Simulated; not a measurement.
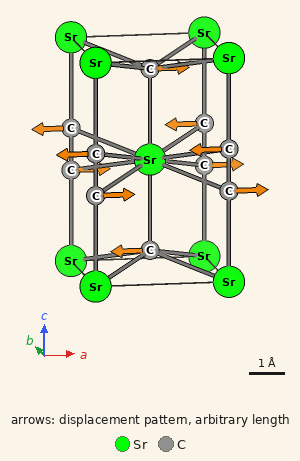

Lattice vibrations of crystalline SrC2 at 0.98 times its rest volume, space group I4/mmm (No. 139), at the zone centre. The optical levels lie at 217 (×2), 250 (×2), 262, 1896 cm⁻¹. One mode is drawn. The orange arrows give the relative displacements of the atoms. Style: ball-and-stick. Shown: the conventional cell (2 times the calculation's cell), slightly off an axis. Lengths and directions refer to the drawn axes.

Method: DFT LDA, scalar-relativistic, plane waves, PAW. Set-up: plane-wave cutoff 420 eV; k-point mesh 10 × 10 × 10; occupations fixed; no spin polarisation.

Frequencies are those without the non-analytic (LO–TO) term.

### To which level does it belong?

The level at 250 cm⁻¹. This is the E_g mode (doubly degenerate; one member of the set is drawn), optical level 2 of 4, counted from below, Raman-active by symmetry. The Sr atoms stay at rest; all motion is along a; atoms of one kind move against one another, with no net shift of their sublattice.

The LDA phonon run behind this needed 2.2 min on one thread of Intel Xeon Platinum 8488C (Sapphire Rapids), with a peak memory of 1 GiB. Launch command: `dft run input.yaml --threads 1 --pin off --max-ram 3072MiB --backend cpu --events-out ev --progress --plain --runs-dir out`. The host was shared with other jobs. The program was a development build.
